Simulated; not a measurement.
# Ba$_{5}$Ti$_{4}$O$_{12}$: geometry relaxation (part 1 of 2)

Ba$_{5}$Ti$_{4}$O$_{12}$ (slab, 21 atoms in the cell), computed with DFT PBEsol, scalar-relativistic, plane waves, PAW, PAW set soft_1, no spin polarisation.

The structure derives from an entry of the Crystallography Open Database. The run did not end well. The input holds or restrains some coordinates. It belongs to a series of runs on one base structure; here: start relaxed.

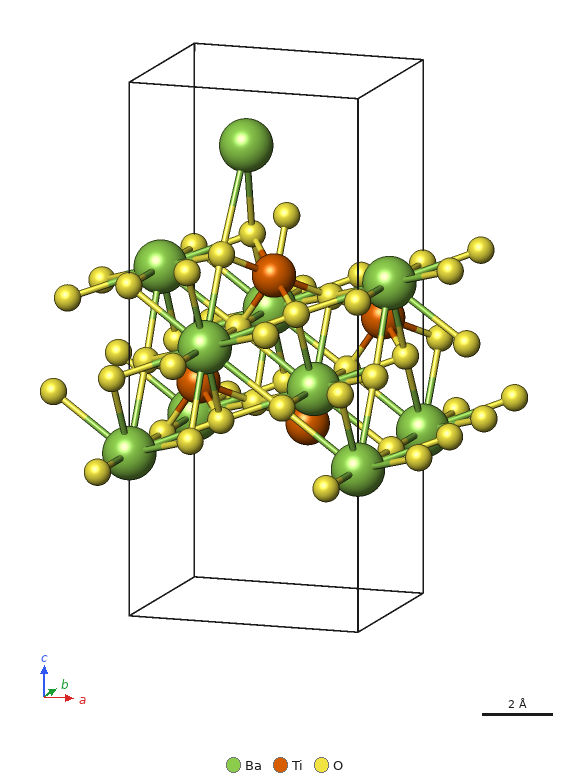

**Figure 1.** The starting structure (ball-and-stick view of the cell of the calculation, with the vacuum cut short, seen slightly off an axis; bonded neighbours outside the cell are drawn too). An atom can appear more than once, as a periodic image.

## Input file
```yaml
crystal:
  lattice:
    - [6.932723, 0.0, 0.0]
    - [0.0, 5.6946, 0.0]
    - [0.0, 0.0, 18.724816]
  atoms:
    - { symbol: Ba, position: [0.0, 0.0, 0.0534051] }
    - { symbol: Ti, position: [0.5, 0.983, 0.0534051] }
    - { symbol: O, position: [0.665021, 0.011, 0.1404543] }
    - { symbol: O, position: [0.9934448, 0.75157, 0.1850408] }
    - { symbol: O, position: [0.3365973, 0.75157, 0.0958677] }
    - { symbol: Ba, position: [0.665021, 0.5, 0.1404543] }
    - { symbol: Ti, position: [0.165021, 0.483, 0.1404543] }
    - { symbol: O, position: [0.0, 0.511, 0.0534051] }
    - { symbol: O, position: [0.3284238, 0.25157, 0.0979917] }
    - { symbol: O, position: [0.0016183, 0.25157, 0.1829168] }
    - { symbol: Ba, position: [0.3300421, 0.0, 0.2275034] }
    - { symbol: Ti, position: [0.8300421, 0.983, 0.2275034] }
    - { symbol: O, position: [0.9950631, 0.011, 0.3145526] }
    - { symbol: O, position: [0.3234869, 0.75157, 0.3591392] }
    - { symbol: O, position: [0.6666393, 0.75157, 0.269966] }
    - { symbol: Ba, position: [0.9950631, 0.5, 0.3145526] }
    - { symbol: Ti, position: [0.4950631, 0.483, 0.3145526] }
    - { symbol: O, position: [0.3300421, 0.511, 0.2275034] }
    - { symbol: O, position: [0.6584659, 0.25157, 0.27209] }
    - { symbol: O, position: [0.3316604, 0.25157, 0.3570152] }
    - { symbol: Ba, position: [0.3696822, 0.4971296, 0.5140139] }
basis:
  ecutwfc: 420.0
kpoints:
  mp_grid: { grid: [1, 2, 1] }
hamiltonian:
  xc: pbesol
  pseudopotentials: { kind: paw, paw: { folder: soft_1 } }
scf:
  occupations: { method: fermi_dirac, width: 0.02 }
  lower_state_search: "off"
relax:
  f_tol: 0.08
  max_steps: 25
  adjacent_minimum: "off"
  constraints: [{ sites: [0, 1, 4, 7, 8] }]
```

Run as:
```bash
dft run input.yaml --threads 1 --pin off --max-ram 3072MiB --backend cpu --events-out ev --progress --plain --runs-dir out
```

## Output
```
Warning: [file] the record states the generating functional pbe (its physics header spells it `PBE`), which answers neither for hamiltonian.xc's functional nor for the pbesol family's — results may be inconsistent (PPs are generated against a specific XC)
Warning: [file] the record states the generating functional pbe (its physics header spells it `PBE`), which answers neither for hamiltonian.xc's functional nor for the pbesol family's — results may be inconsistent (PPs are generated against a specific XC)
Warning: [file] the record states the generating functional pbe (its physics header spells it `PBE`), which answers neither for hamiltonian.xc's functional nor for the pbesol family's — results may be inconsistent (PPs are generated against a specific XC)
Engine: dft, x86_64-unknown-linux-gnu
Pseudopotentials: kind: paw
Pseudopotential: Ba, paw, valence charge 10, recommended cutoff 420 eV (normal), [file]
Pseudopotential: Ti, paw, valence charge 12, recommended cutoff 420 eV (normal), [file]
Pseudopotential: O, paw, valence charge 6, recommended cutoff 420 eV (normal), [file]
Functional definition: PBEsol
  exchange = pbesol_x
  correlation = pbesol_c
Crystal: 21 atoms, lattice volume = 739.239 Å³
Basis set: ecut = 420 eV, 14459 PW (Γ), exchange–correlation on 96×80×256 points (8 copies of the dense FFT grid, shifted against one another)
Bands: 106, of which v1, the nominal top of the filled ones, is band 85 counted from 1 (84 counted from 0)
Symmetry: 1 space group operations
Space group: P1 (ITA 1), of the structure as read, at distance tolerance 9.0e-5 Å
k-points: 2
Non-local potential: Ba, projectors of the file, l = 0: 3, l = 1: 2, l = 2: 2, l = 3: 2
Non-local potential: Ti, projectors of the file, l = 0: 3, l = 1: 2, l = 2: 3, l = 3: 1
Non-local potential: O, projectors of the file, l = 0: 2, l = 1: 2, l = 2: 1
PAW form: soft (Blöchl's): semilocal exchange-correlation on the pseudo side does not see the compensation charge
PAW frozen core: Ba, regenerated for the run's functional, and the local potential with it (the file was generated under x = pbe(κ = 0.804, μ = 0.2195149727645171), c = pbe(β = 0.06672455060314922))
PAW frozen core: Ti, regenerated for the run's functional, and the local potential with it (the file was generated under x = pbe(κ = 0.804, μ = 0.2195149727645171), c = pbe(β = 0.06672455060314922))
PAW frozen core: O, regenerated for the run's functional, and the local potential with it (the file was generated under x = pbe(κ = 0.804, μ = 0.2195149727645171), c = pbe(β = 0.06672455060314922))
PAW one-centre angular grid: Ba, 194 points (default); XC on 64 Gauss nodes
PAW one-centre angular grid: Ti, 590 points (default); XC on 64 Gauss nodes
PAW one-centre angular grid: O, 110 points (default); XC on 64 Gauss nodes
Initial density: superposition of atomic densities (neutral atoms: chi_scale 0, normalization atom)
Initial wavefunctions: pseudopotential atomic-orbital guess
Functional: x = pbesol(κ = 0.804, μ = 0.12345679012345678), c = pbesol(β = 0.046)
SCF iter   1: F=—  HF=-45996.993167 eV  |F-HF|=—  |Δ(HF+E_count)|=         —  Δρ=1.09e-1  dr2=1.65e2  ethr=3.10e-3  ⟨swp⟩=10.0  Hψ=1033  notcnv=0  defer=6
preconditioner: auto → LDOS  [insulator: Δε(μ)=0.059 eV  Ē_g=10.370 eV  σ=0.020 eV  W_gap=0.63  n_scr=110 (ndim 8)  ℏωp=13.9 eV  f_vac=0.420  D(μ)=15.09/eV (n_scr^D=84)  ε∞_Penn≈2.8  β→1.0]
SCF iter   2: F=—  HF=-46427.411186 eV  |F-HF|=—  |Δ(HF+E_count)|=    4.30e2  Δρ=4.85e-1  dr2=2.03e4  ethr=3.10e-3  ⟨swp⟩=23.0  Hψ=4276  notcnv=0  defer=26  recentre
SCF iter   3: F=—  HF=-45987.346122 eV  |F-HF|=—  |Δ(HF+E_count)|=    4.40e2  Δρ=8.64e-2  dr2=1.22e2  ethr=3.10e-3  ⟨swp⟩=19.5  Hψ=2828  notcnv=0  defer=14
SCF iter   4: F=—  HF=-45974.144765 eV  |F-HF|=—  |Δ(HF+E_count)|=    1.32e1  Δρ=5.06e-2  dr2=6.00e1  ethr=3.10e-3  ⟨swp⟩=4.5  Hψ=417  notcnv=0  defer=26
SCF iter   5: F=—  HF=-45966.243750 eV  |F-HF|=—  |Δ(HF+E_count)|=    7.90e0  Δρ=2.30e-2  dr2=2.28e1  ethr=3.10e-3  ⟨swp⟩=6.0  Hψ=601  notcnv=0  defer=22
SCF iter   6: F=—  HF=-45963.999719 eV  |F-HF|=—  |Δ(HF+E_count)|=    2.24e0  Δρ=2.25e-2  dr2=2.32e1  ethr=3.10e-3  ⟨swp⟩=4.5  Hψ=443  notcnv=0  defer=23
SCF iter   7: F=—  HF=-45963.126821 eV  |F-HF|=—  |Δ(HF+E_count)|=   8.73e-1  Δρ=1.38e-2  dr2=1.63e1  ethr=3.10e-3  ⟨swp⟩=5.5  Hψ=465  notcnv=0  defer=23
SCF iter   8: F=—  HF=-45961.602630 eV  |F-HF|=—  |Δ(HF+E_count)|=    1.52e0  Δρ=1.26e-2  dr2=1.32e1  ethr=3.10e-3  ⟨swp⟩=8.0  Hψ=289  notcnv=0  defer=22
SCF iter   9: F=—  HF=-45960.835200 eV  |F-HF|=—  |Δ(HF+E_count)|=   7.67e-1  Δρ=1.00e-2  dr2=1.09e1  ethr=3.10e-3  ⟨swp⟩=4.0  Hψ=264  notcnv=0  defer=23
SCF iter  10: F=—  HF=-45959.697736 eV  |F-HF|=—  |Δ(HF+E_count)|=    1.14e0  Δρ=1.15e-2  dr2=3.66e0  ethr=3.10e-3  ⟨swp⟩=11.5  Hψ=916  notcnv=0  defer=22
SCF iter  11: F=—  HF=-45964.893795 eV  |F-HF|=—  |Δ(HF+E_count)|=    5.20e0  Δρ=6.77e-2  dr2=2.29e2  ethr=2.15e-3  ⟨swp⟩=20.0  Hψ=1834  notcnv=0  defer=22  recentre
SCF iter  12: F=—  HF=-45959.436316 eV  |F-HF|=—  |Δ(HF+E_count)|=    5.46e0  Δρ=1.80e-2  dr2=5.77e0  ethr=2.15e-3  ⟨swp⟩=13.5  Hψ=646  notcnv=0  defer=27
SCF iter  13: F=—  HF=-45959.275308 eV  |F-HF|=—  |Δ(HF+E_count)|=   1.61e-1  Δρ=1.38e-2  dr2=4.64e0  ethr=2.15e-3  ⟨swp⟩=5.0  Hψ=423  notcnv=0  defer=20
SCF iter  14: F=—  HF=-45959.262734 eV  |F-HF|=—  |Δ(HF+E_count)|=   1.26e-2  Δρ=7.50e-3  dr2=1.65e0  ethr=2.15e-3  ⟨swp⟩=2.0  Hψ=230  notcnv=0  defer=25
SCF iter  15: F=—  HF=-45959.453861 eV  |F-HF|=—  |Δ(HF+E_count)|=   1.91e-1  Δρ=1.30e-2  dr2=7.14e0  ethr=9.73e-4  ⟨swp⟩=3.5  Hψ=266  notcnv=0  defer=26  recentre
SCF iter  16: F=—  HF=-45959.328820 eV  |F-HF|=—  |Δ(HF+E_count)|=   1.25e-1  Δρ=1.07e-2  dr2=1.36e0  ethr=9.73e-4  ⟨swp⟩=3.5  Hψ=229  notcnv=0  defer=26
SCF iter  17: F=—  HF=-45959.263885 eV  |F-HF|=—  |Δ(HF+E_count)|=   6.49e-2  Δρ=5.40e-3  dr2=4.38e-1  ethr=7.99e-4  ⟨swp⟩=4.0  Hψ=238  notcnv=0  defer=26
SCF iter  18: F=—  HF=-45959.238525 eV  |F-HF|=—  |Δ(HF+E_count)|=   2.54e-2  Δρ=3.93e-3  dr2=2.85e-1  ethr=2.58e-4  ⟨swp⟩=4.0  Hψ=228  notcnv=0  defer=25
SCF iter  19: F=—  HF=-45959.227814 eV  |F-HF|=—  |Δ(HF+E_count)|=   1.07e-2  Δρ=4.03e-3  dr2=3.18e-1  ethr=1.68e-4  ⟨swp⟩=4.0  Hψ=277  notcnv=0  defer=26
SCF iter  20: F=—  HF=-45959.221092 eV  |F-HF|=—  |Δ(HF+E_count)|=   6.72e-3  Δρ=1.94e-3  dr2=6.68e-2  ethr=1.68e-4  ⟨swp⟩=2.5  Hψ=249  notcnv=0  defer=25
SCF iter  21: F=—  HF=-45959.220573 eV  |F-HF|=—  |Δ(HF+E_count)|=   5.19e-4  Δρ=1.56e-3  dr2=4.23e-2  ethr=3.93e-5  ⟨swp⟩=2.5  Hψ=280  notcnv=0  defer=25
SCF iter  22: F=—  HF=-45959.221484 eV  |F-HF|=—  |Δ(HF+E_count)|=   9.10e-4  Δρ=1.17e-3  dr2=2.43e-2  ethr=2.49e-5  ⟨swp⟩=2.5  Hψ=205  notcnv=0  defer=25
SCF iter  23: F=—  HF=-45959.221610 eV  |F-HF|=—  |Δ(HF+E_count)|=   1.26e-4  Δρ=7.75e-4  dr2=1.05e-2  ethr=1.43e-5  ⟨swp⟩=2.0  Hψ=213  notcnv=0  defer=25
SCF iter  24: F=—  HF=-45959.221566 eV  |F-HF|=—  |Δ(HF+E_count)|=   4.38e-5  Δρ=2.79e-4  dr2=1.17e-3  ethr=6.20e-6  ⟨swp⟩=2.0  Hψ=208  notcnv=0  defer=25
SCF iter  25: F=—  HF=-45959.221581 eV  |F-HF|=—  |Δ(HF+E_count)|=   1.48e-5  Δρ=1.62e-4  dr2=4.09e-4  ethr=6.87e-7  ⟨swp⟩=2.0  Hψ=295  notcnv=0  defer=25
SCF iter  26: F=—  HF=-45959.221583 eV  |F-HF|=—  |Δ(HF+E_count)|=   1.90e-6  Δρ=8.63e-5  dr2=1.29e-4  ethr=2.40e-7  ⟨swp⟩=2.0  Hψ=285  notcnv=0  defer=25
SCF iter  27: F=-45959.221520 eV  HF=-45959.221587 eV  |F-HF|=6.66e-5  |Δ(HF+E_count)|=   3.68e-6  Δρ=6.57e-5  dr2=7.98e-5  ethr=5.88e-8  ⟨swp⟩=4.0  Hψ=727  notcnv=0
SCF 1 converged in 27 iterations: F = -45959.221520 eV  dr2 = 7.98e-5
[...]
  greatest PAW one-centre occupation: 0.998 electrons in one spin orbital (limit 2), on the Ti atom at site 1 (counted from 0), in its partial waves of l = 0
relax step   1: F+E_penalty+E_count = -45959.22152007 eV  Δ(F+E_penalty+E_count) = +0.000e0 eV  max|allowed force component| = 5.379e0 eV/Å  Δτ_max = 0.0000 Å  (27 SCF iters, dr2 threshold 1.00e-4 eV, accepted)
Initial density: handed on by an earlier stage of this run
Initial wavefunctions: those handed on with the density
preconditioner: auto → Resta (q_TF=auto, 2.136 Å⁻¹)  ε∞=3.6  [insulator: Δε(μ)=0.262 eV  Ē_g=9.579 eV  σ=0.020 eV  W_gap=1.00  n_scr=110 (ndim 8)  ℏωp=15.5 eV  f_vac=0.501  D(μ)=0.14/eV (n_scr^D=0)  ε∞_Penn≈3.6  vacuum switching on, ρ_ref=6.7e-3 e/Å³]
preconditioner: auto → LDOS  [insulator: Δε(μ)=0.086 eV  Ē_g=9.518 eV  σ=0.020 eV  W_gap=0.79  n_scr=110 (ndim 8)  ℏωp=15.5 eV  f_vac=0.501  D(μ)=9.63/eV (n_scr^D=48)  ε∞_Penn≈3.6  β→1.0]
  greatest PAW one-centre occupation: 0.998 electrons in one spin orbital (limit 2), on the Ti atom at site 11 (counted from 0), in its partial waves of l = 0
relax step   2: F+E_penalty+E_count = -45962.17074279 eV  Δ(F+E_penalty+E_count) = -2.949e0 eV  max|allowed force component| = 4.363e0 eV/Å  Δτ_max = 0.1940 Å  (11 SCF iters, dr2 threshold 1.00e-4 eV, accepted)
preconditioner: auto → LDOS  [insulator: Δε(μ)=0.123 eV  Ē_g=9.822 eV  σ=0.020 eV  W_gap=0.91  n_scr=110 (ndim 8)  ℏωp=15.5 eV  f_vac=0.508  D(μ)=4.18/eV (n_scr^D=12)  ε∞_Penn≈3.5  β→1.0]
preconditioner: auto → Resta (q_TF=auto, 2.136 Å⁻¹)  ε∞=3.4  [insulator: Δε(μ)=0.248 eV  Ē_g=9.999 eV  σ=0.020 eV  W_gap=1.00  n_scr=110 (ndim 8)  ℏωp=15.5 eV  f_vac=0.508  D(μ)=0.21/eV (n_scr^D=0)  ε∞_Penn≈3.4  vacuum switching on, ρ_ref=7.3e-3 e/Å³  β→0.5]
relax step   3: F+E_penalty+E_count = -45964.08389315 eV  Δ(F+E_penalty+E_count) = -1.913e0 eV  max|allowed force component| = 2.638e0 eV/Å  Δτ_max = 0.1953 Å  (8 SCF iters, dr2 threshold 1.00e-4 eV, accepted)
preconditioner: auto → LDOS  [metal: Δε(μ)=0.043 eV  Ē_g=10.081 eV  σ=0.020 eV  W_gap=0.49  n_scr=110 (ndim 8)  ℏωp=15.5 eV  f_vac=0.511  D(μ)=19.03/eV (n_scr^D=118)  β→1.0]
relax step   4: F+E_penalty+E_count = -45965.04021791 eV  Δ(F+E_penalty+E_count) = -9.563e-1 eV  max|allowed force component| = 1.892e0 eV/Å  Δτ_max = 0.1951 Å  (10 SCF iters, dr2 threshold 1.00e-4 eV, accepted)
preconditioner: auto → LDOS  [insulator: Δε(μ)=0.044 eV  Ē_g=10.295 eV  σ=0.020 eV  W_gap=0.50  n_scr=110 (ndim 8)  ℏωp=15.5 eV  f_vac=0.514  D(μ)=18.73/eV (n_scr^D=110)  ε∞_Penn≈3.3  β→1.0]
relax step   5: F+E_penalty+E_count = -45965.52616117 eV  Δ(F+E_penalty+E_count) = -4.859e-1 eV  max|allowed force component| = 1.358e0 eV/Å  Δτ_max = 0.2000 Å  (11 SCF iters, dr2 threshold 1.00e-4 eV, accepted)
preconditioner: auto → LDOS  [insulator: Δε(μ)=0.055 eV  Ē_g=10.418 eV  σ=0.020 eV  W_gap=0.60  n_scr=110 (ndim 8)  ℏωp=15.5 eV  f_vac=0.516  D(μ)=16.00/eV (n_scr^D=96)  ε∞_Penn≈3.2  β→1.0]
relax step   6: F+E_penalty+E_count = -45965.78016466 eV  Δ(F+E_penalty+E_count) = -2.540e-1 eV  max|allowed force component| = 4.869e-1 eV/Å  Δτ_max = 0.2000 Å  (11 SCF iters, dr2 threshold 1.00e-4 eV, accepted)
preconditioner: auto → LDOS  [metal: Δε(μ)=0.023 eV  Ē_g=10.476 eV  σ=0.020 eV  W_gap=0.28  n_scr=110 (ndim 8)  ℏωp=15.5 eV  f_vac=0.517  D(μ)=23.10/eV (n_scr^D=166)  β→1.0]
relax step   7: F+E_penalty+E_count = -45965.87540383 eV  Δ(F+E_penalty+E_count) = -9.524e-2 eV  max|allowed force component| = 3.571e-1 eV/Å  Δτ_max = 0.1433 Å  (12 SCF iters, dr2 threshold 3.05e-5 eV, accepted)
preconditioner: auto → LDOS  [metal: Δε(μ)=0.041 eV  Ē_g=10.495 eV  σ=0.020 eV  W_gap=0.47  n_scr=110 (ndim 8)  ℏωp=15.5 eV  f_vac=0.517  D(μ)=19.46/eV (n_scr^D=118)  β→1.0]
relax step   8: F+E_penalty+E_count = -45965.89259683 eV  Δ(F+E_penalty+E_count) = -1.719e-2 eV  max|allowed force component| = 2.207e-1 eV/Å  Δτ_max = 0.0737 Å  (12 SCF iters, dr2 threshold 1.64e-5 eV, accepted)
preconditioner: auto → LDOS  [insulator: Δε(μ)=0.064 eV  Ē_g=10.498 eV  σ=0.020 eV  W_gap=0.67  n_scr=110 (ndim 8)  ℏωp=15.5 eV  f_vac=0.517  D(μ)=13.93/eV (n_scr^D=80)  ε∞_Penn≈3.2  β→1.0]
relax step   9: F+E_penalty+E_count = -45965.91276757 eV  Δ(F+E_penalty+E_count) = -2.017e-2 eV  max|allowed force component| = 1.742e-1 eV/Å  Δτ_max = 0.2000 Å  (10 SCF iters, dr2 threshold 1.86e-5 eV, accepted)
preconditioner: auto → LDOS  [metal: Δε(μ)=0.041 eV  Ē_g=10.511 eV  σ=0.020 eV  W_gap=0.47  n_scr=110 (ndim 8)  ℏωp=15.5 eV  f_vac=0.515  D(μ)=19.43/eV (n_scr^D=118)  β→1.0]
relax step  10: F+E_penalty+E_count = -45965.97140239 eV  Δ(F+E_penalty+E_count) = -5.863e-2 eV  max|allowed force component| = 3.107e-1 eV/Å  Δτ_max = 0.2000 Å  (10 SCF iters, dr2 threshold 1.16e-5 eV, accepted)
preconditioner: auto → LDOS  [metal: Δε(μ)=0.036 eV  Ē_g=10.510 eV  σ=0.020 eV  W_gap=0.43  n_scr=110 (ndim 8)  ℏωp=15.5 eV  f_vac=0.515  D(μ)=20.45/eV (n_scr^D=144)  β→1.0]
relax step  11: F+E_penalty+E_count = -45966.02397819 eV  Δ(F+E_penalty+E_count) = -5.258e-2 eV  max|allowed force component| = 6.021e-1 eV/Å  Δτ_max = 0.1962 Å  (10 SCF iters, dr2 threshold 6.02e-5 eV, accepted)
preconditioner: auto → LDOS  [insulator: Δε(μ)=0.048 eV  Ē_g=10.515 eV  σ=0.020 eV  W_gap=0.54  n_scr=110 (ndim 8)  ℏωp=15.5 eV  f_vac=0.515  D(μ)=17.77/eV (n_scr^D=106)  ε∞_Penn≈3.2  β→1.0]
relax step  12: F+E_penalty+E_count = -45966.10011886 eV  Δ(F+E_penalty+E_count) = -7.614e-2 eV  max|allowed force component| = 6.183e-1 eV/Å  Δτ_max = 0.2000 Å  (9 SCF iters, dr2 threshold 1.00e-4 eV, accepted)
preconditioner: auto → LDOS  [metal: Δε(μ)=0.040 eV  Ē_g=10.523 eV  σ=0.020 eV  W_gap=0.47  n_scr=110 (ndim 8)  ℏωp=15.5 eV  f_vac=0.516  D(μ)=19.57/eV (n_scr^D=118)  β→1.0]
relax step  13: F+E_penalty+E_count = -45966.19011286 eV  Δ(F+E_penalty+E_count) = -8.999e-2 eV  max|allowed force component| = 4.848e-1 eV/Å  Δτ_max = 0.1916 Å  (9 SCF iters, dr2 threshold 1.00e-4 eV, accepted)
preconditioner: auto → LDOS  [metal: Δε(μ)=0.027 eV  Ē_g=10.528 eV  σ=0.020 eV  W_gap=0.32  n_scr=110 (ndim 8)  ℏωp=15.5 eV  f_vac=0.517  D(μ)=22.43/eV (n_scr^D=156)  β→1.0]
relax step  14: F+E_penalty+E_count = -45966.28483086 eV  Δ(F+E_penalty+E_count) = -9.472e-2 eV  max|allowed force component| = 4.123e-1 eV/Å  Δτ_max = 0.1965 Å  (9 SCF iters, dr2 threshold 1.00e-4 eV, accepted)
preconditioner: auto → LDOS  [metal: Δε(μ)=0.029 eV  Ē_g=10.532 eV  σ=0.020 eV  W_gap=0.35  n_scr=110 (ndim 8)  ℏωp=15.5 eV  f_vac=0.518  D(μ)=21.91/eV (n_scr^D=156)  β→1.0]
relax step  15: F+E_penalty+E_count = -45966.37698546 eV  Δ(F+E_penalty+E_count) = -9.215e-2 eV  max|allowed force component| = 2.740e-1 eV/Å  Δτ_max = 0.1964 Å  (10 SCF iters, dr2 threshold 1.00e-4 eV, accepted)
preconditioner: auto → LDOS  [metal: Δε(μ)=0.017 eV  Ē_g=10.526 eV  σ=0.020 eV  W_gap=0.21  n_scr=110 (ndim 8)  ℏωp=15.5 eV  f_vac=0.519  D(μ)=23.92/eV (n_scr^D=178)  β→1.0]
relax step  16: F+E_penalty+E_count = -45966.44884987 eV  Δ(F+E_penalty+E_count) = -7.186e-2 eV  max|allowed force component| = 3.616e-1 eV/Å  Δτ_max = 0.1952 Å  (10 SCF iters, dr2 threshold 3.31e-5 eV, accepted)
preconditioner: auto → LDOS  [metal: Δε(μ)=0.024 eV  Ē_g=10.517 eV  σ=0.020 eV  W_gap=0.29  n_scr=110 (ndim 8)  ℏωp=15.5 eV  f_vac=0.520  D(μ)=23.03/eV (n_scr^D=166)  β→1.0]
relax step  17: F+E_penalty+E_count = -45966.53484573 eV  Δ(F+E_penalty+E_count) = -8.600e-2 eV  max|allowed force component| = 2.380e-1 eV/Å  Δτ_max = 0.1950 Å  (10 SCF iters, dr2 threshold 5.78e-5 eV, accepted)
preconditioner: auto → LDOS  [metal: Δε(μ)=0.021 eV  Ē_g=10.513 eV  σ=0.020 eV  W_gap=0.26  n_scr=110 (ndim 8)  ℏωp=15.5 eV  f_vac=0.520  D(μ)=23.55/eV (n_scr^D=170)  β→1.0]
relax step  18: F+E_penalty+E_count = -45966.59759251 eV  Δ(F+E_penalty+E_count) = -6.275e-2 eV  max|allowed force component| = 1.353e-1 eV/Å  Δτ_max = 0.2000 Å  (11 SCF iters, dr2 threshold 2.46e-5 eV, accepted)
preconditioner: auto → LDOS  [metal: Δε(μ)=0.004 eV  Ē_g=10.493 eV  σ=0.020 eV  W_gap=0.05  n_scr=110 (ndim 8)  ℏωp=15.5 eV  f_vac=0.520  D(μ)=25.46/eV (n_scr^D=202)  β→1.0]
```

The PBEsol relaxation behind this (21 atoms in its input) lasted 5.2 min of wall time on one thread of Intel Xeon Platinum 8259CL (Skylake/Cascade Lake), with a peak memory of 1.1 GiB. The host was shared, so the time is rough. The program was a development build.
